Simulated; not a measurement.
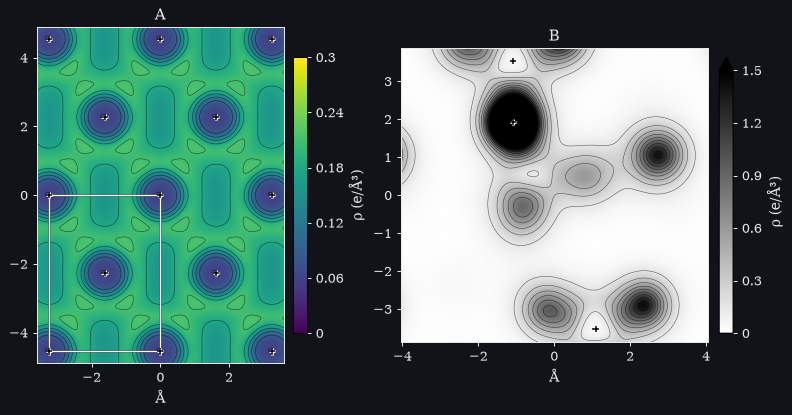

The valence charge density (pseudo) of 2 systems, each on a plane through atoms (crosses mark nuclei in the plane).

Theory: DFT r2SCAN, scalar-relativistic, plane waves, PAW.

System 1: Al, the (011̄) plane of the conventional cell. Space group I4/mmm; a structure from a database of computed crystals, not necessarily the ambient phase; changed on purpose from its base cell (strain +0.0200 x Voigt [1, 1, 0, 0, 0, 0], atoms carried along); computed pressure about −3 GPa in this cell; computed without spin polarisation.

```cif
data_structure
_symmetry_space_group_name_H-M 'P 1'
_symmetry_Int_Tables_number 1
_cell_length_a 3.2461
_cell_length_b 3.2461
_cell_length_c 3.1824
_cell_angle_alpha 90.000
_cell_angle_beta 90.000
_cell_angle_gamma 90.000
_cell_volume 33.53
loop_
_atom_site_label
_atom_site_type_symbol
_atom_site_fract_x
_atom_site_fract_y
_atom_site_fract_z
_atom_site_occupancy
Al1 Al 0.00000 0.00000 0.00000 1
Al2 Al 0.50000 0.50000 0.50000 1
```

System 2: SiO₂, the (111) plane of the conventional cell. Space group P6₄22; a structure from a database of computed crystals, not necessarily the ambient phase; changed on purpose from its base cell (strain +0.000 along x and y, -0.030 along z, atoms carried along); computed pressure about 6 GPa in this cell.

```cif
data_structure
_symmetry_space_group_name_H-M 'P 1'
_symmetry_Int_Tables_number 1
_cell_length_a 5.0597
_cell_length_b 5.0597
_cell_length_c 5.3749
_cell_angle_alpha 90.000
_cell_angle_beta 90.000
_cell_angle_gamma 120.000
_cell_volume 119.16
loop_
_atom_site_label
_atom_site_type_symbol
_atom_site_fract_x
_atom_site_fract_y
_atom_site_fract_z
_atom_site_occupancy
Si1 Si 0.00000 0.50000 0.33333 1
Si2 Si 0.50000 0.50000 0.66667 1
Si3 Si 0.50000 0.00000 0.00000 1
O1 O 0.58350 0.79175 0.83333 1
O2 O 0.79175 0.58350 0.50000 1
O3 O 0.79175 0.20825 0.16667 1
O4 O 0.41650 0.20825 0.83333 1
O5 O 0.20825 0.41650 0.50000 1
O6 O 0.20825 0.79175 0.16667 1
```

### Which map belongs to which system?

Panel A is system 1, Al: the plane holds Al. Al–Al (2.79 Å): ρ is about 0.21 e/Å³ halfway. Panel B is system 2, SiO₂: the plane holds Si and O. Si–O (1.59 Å): ρ at the midpoint is about 1.3 e/Å³.

Time and hardware: of two timed runs behind this (r2SCAN single point), the shorter took 6.5 s of wall time and the longer 8.4 s, on 1 to 2 threads of Intel Xeon 6975P-C (Granite Rapids) or Intel Xeon Platinum 8488C (Sapphire Rapids). Launch command of the longer: `dft run input.yaml --threads 1 --pin off --max-ram 2560MiB --backend cpu --events-out ev --progress --plain --runs-dir out`. The hosts were shared, and the program was a development build.
